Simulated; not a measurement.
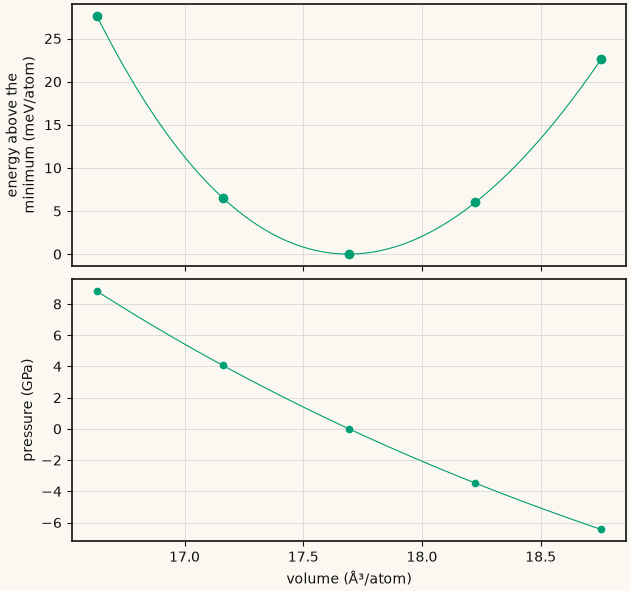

Figure. Energy above the minimum and pressure against volume for Ti₂Sn, space group P6_3/mmc (No. 194).

A third-order Birch–Murnaghan fit gives V0 = 17.69 Å³/atom, B0 = 125 GPa and B′ = 4.3. The energy above the minimum is 27.6 meV/atom at volume 16.631 Å³/atom and 22.6 meV/atom at 18.754 Å³/atom; the lowest computed point is at volume 17.693 Å³/atom (0.0 meV/atom), and no other minimum shows. The pressure falls from 8.82 GPa at volume 16.631 Å³/atom to −6.44 GPa at 18.754 Å³/atom, and changes sign near 17.69 Å³/atom. The solid is metallic at every point.

Computed with an electronic-structure code: third-order Birch-Murnaghan fit to density functional energies at scaled volumes of the given relaxed cell, shape and atoms relaxed at each volume; energies count from the fitted minimum; plane waves with PAW datasets, Γ-centred k mesh. Level: PBEsol, no spin polarisation.

wave cutoff 420 eV; k mesh 12×12×6; occupations Gaussian; smearing width 0.1 eV.

Cell as given: a = 4.693 Å, b = 4.693 Å, c = 5.565 Å, α = 90.00°, β = 90.00°, γ = 120.00°; 6 atoms.

Input of one of the runs behind the figure:
```
crystal:
  lattice:
    - [4.6924273215, 0.0, 0.0]
    - [-2.3462136608, 4.0637612659, 0.0]
    - [0.0, 0.0, 5.5646455579]
  atoms:
    - { symbol: Ti, position: [0.3333333333, 0.6666666667, 0.75] }
    - { symbol: Ti, position: [0.6666666667, 0.3333333333, 0.25] }
    - { symbol: Ti, position: [0.0, 0.0, 0.0] }
    - { symbol: Ti, position: [0.0, 0.0, 0.5] }
    - { symbol: Sn, position: [0.3333333333, 0.6666666667, 0.25] }
    - { symbol: Sn, position: [0.6666666667, 0.3333333333, 0.75] }
basis:
  ecutwfc: 420
kpoints:
  mp_grid: { grid: [12, 12, 6] }
hamiltonian:
  xc: pbesol
scf:
  occupations: { method: gaussian, width: 0.1 }
output:
  forces: true
  stress: true
  eigenvalues: true
  write_density: true
  write_potential: true
  elf: true
  volumetric_format: npy
relax:
  adjacent_minimum: "off"
  f_tol: 0.005
  max_steps: 80
  cell: { stress_tol: 0.05 }
```

Launched with:
```bash
dft run input.yaml --threads 1 --pin off --max-ram 2560MiB --backend cpu --events-out ev --progress --plain --runs-dir out
```

Wall time of the runs with 6 atoms in the input, where recorded: PBEsol fixed-volume relaxation (4 runs), 53 to 88 s each; PBEsol cell relaxation, 99 s. They ran on one thread of Arm Neoverse V1. Each time covers all that its run computed. The hosts were shared with other jobs. The program was a development build.
